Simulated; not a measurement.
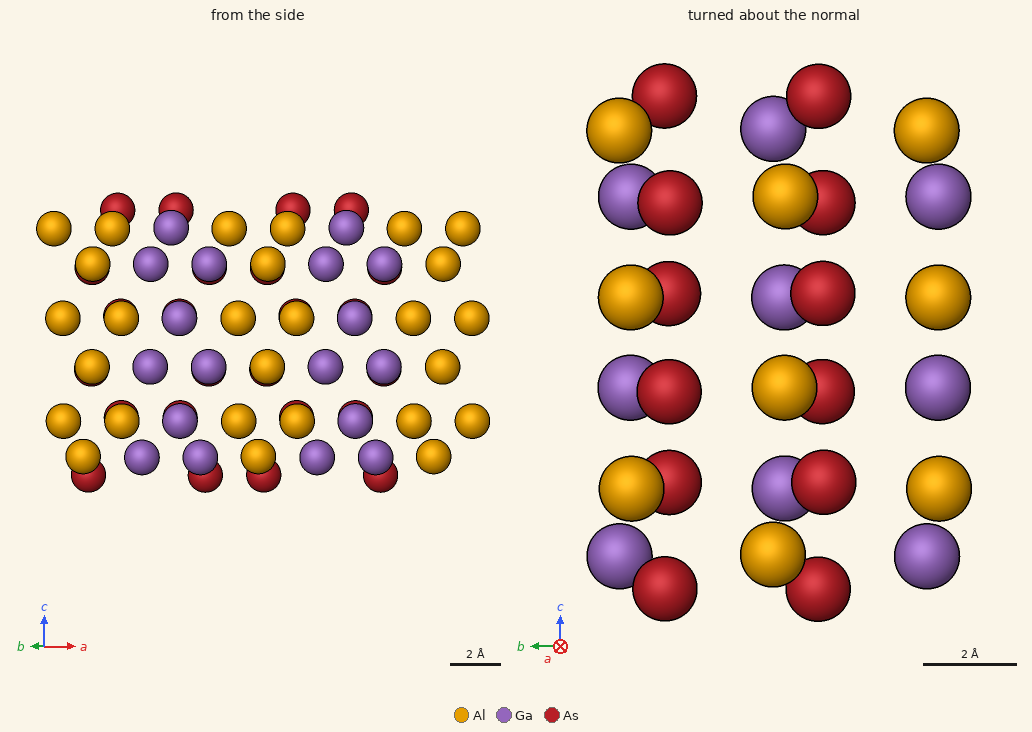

A spheres-only picture of a periodic slab, seen from the side and turned about the normal. The surface normal points up in side views; the vacuum is left out. 2×1 cells are drawn in the plane, with atoms at the edges repeated.

The cell holds 6 Al, 6 Ga, 12 As. The slab was cut from bulk AlGaAs2 (R3m).

### With which atoms do the two faces end?

The top face ends in As, the bottom face in As. The two faces are alike.

### What is the slab's thickness, atom centre to atom centre?

About 11 Å from the lowest to the highest atom.

### Count the planes and say what each contains, starting at the top.

Eight planes: As / AlGa / AlGaAs2 / AlGaAs2 / AlGaAs2 / AlGaAs2 / AlGa / As.

### Name the surface by its Miller indices.

(1 1 0).

Run with DFT PBE, scalar-relativistic, plane waves, PAW and these settings: a kinetic-energy cutoff of 420 eV, a 4×4×1 mesh of k-points, Gaussian smearing of 0.05 eV, no spin polarisation.

### How far below the vacuum level of the top face are the band edges?

The valence edge lies 5.13 eV below it (ionisation potential) and the conduction edge 4.09 eV (electron affinity). These are Kohn-Sham band edges, only estimates of the true removal and addition energies, and on cut faces they can belong to dangling-bond states in place of the bulk bands.

Origin of the cell: a structure listed in the Materials Project, from which, or from its relaxed cell, a slab was cut. The atoms were relaxed in a fixed cell with DFT PBE, scalar-relativistic, plane waves, PAW.

The PBE relaxation behind this (24 atoms in its input) took 17 min (wall time) on 2 threads of Arm Neoverse V2, with a peak memory of 3 GiB. Launch command: `dft run input.yaml --threads 2 --pin off --max-ram 5120MiB --backend cpu --events-out ev --progress --plain --runs-dir out`. The host was shared, so the time is rough. The program was a development build.
